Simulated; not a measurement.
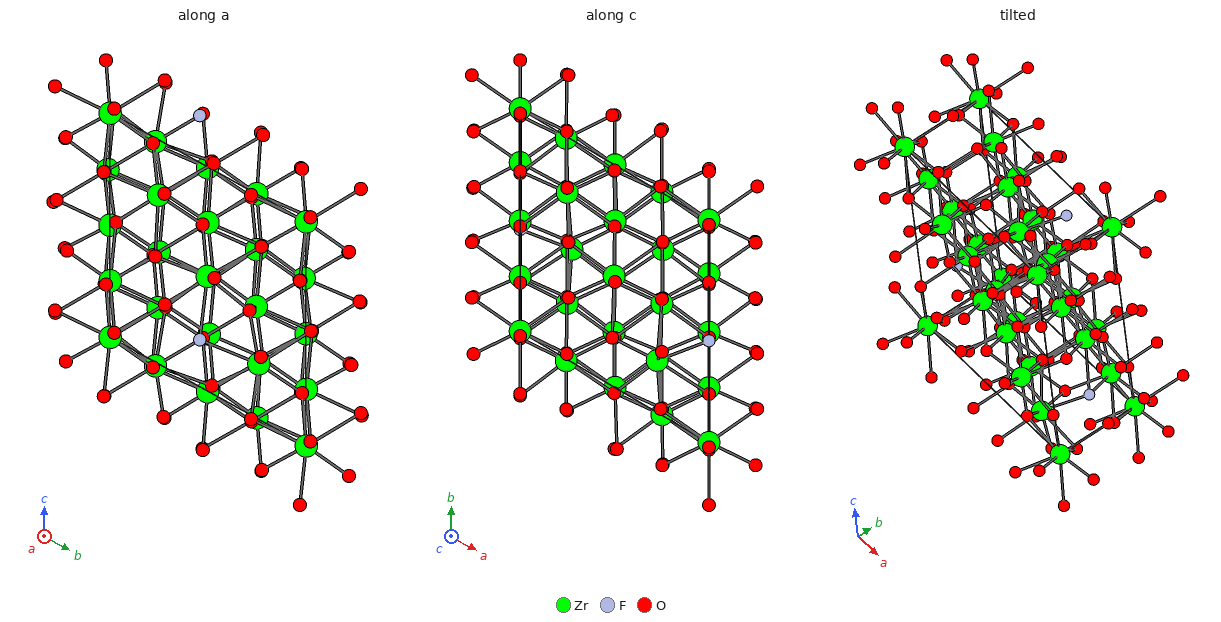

Ball-and-stick drawing of the structure, looking along the a axis, along the c axis and slightly off an axis. One simulation cell is outlined, and atoms on its boundary appear in each equivalent place. Some neighbours outside the box are added. Cell: a = 8.964 Å, b = 8.964 Å, c = 8.964 Å, α = 107.78°, β = 110.32°, γ = 110.32°.

Description:

- The structure is one of Zr$_{16}$O$_{31}$F.
- Space group: Fmm2 (No. 42). Lattice: face-centred orthorhombic.
- With Z = 1, the cell contains 16 Zr, 31 O, 1 F.
- F bonds to four Zr in a distorted tetrahedral arrangement at about 2.2 to 2.6 Å. The neighbours of O are four Zr in a distorted tetrahedral arrangement at about 2.0 to 2.5 Å. Some metal-metal contacts may not be counted.
- Taking every contact within bonding distance, one finds Zr 8. Some metal-metal contacts may not be counted.
- The bonds build a three-dimensional framework.

The structure comes from a structure listed in the Materials Project, repeated into a supercell with a point defect put in. The atoms were relaxed in a fixed cell with DFT PBE, scalar-relativistic, plane waves, PAW.

A run of the PBE relaxation behind this (48 atoms in its input) took 3.6 min of wall time on 4 threads of Intel Xeon Platinum 8581C (Emerald Rapids), with a peak memory of 3 GiB. Launch command: `dft run input.yaml --threads 4 --pin off --max-ram 6144MiB --backend cpu --events-out ev --progress --plain --runs-dir out`. The host was shared with other jobs. The program was a development build.
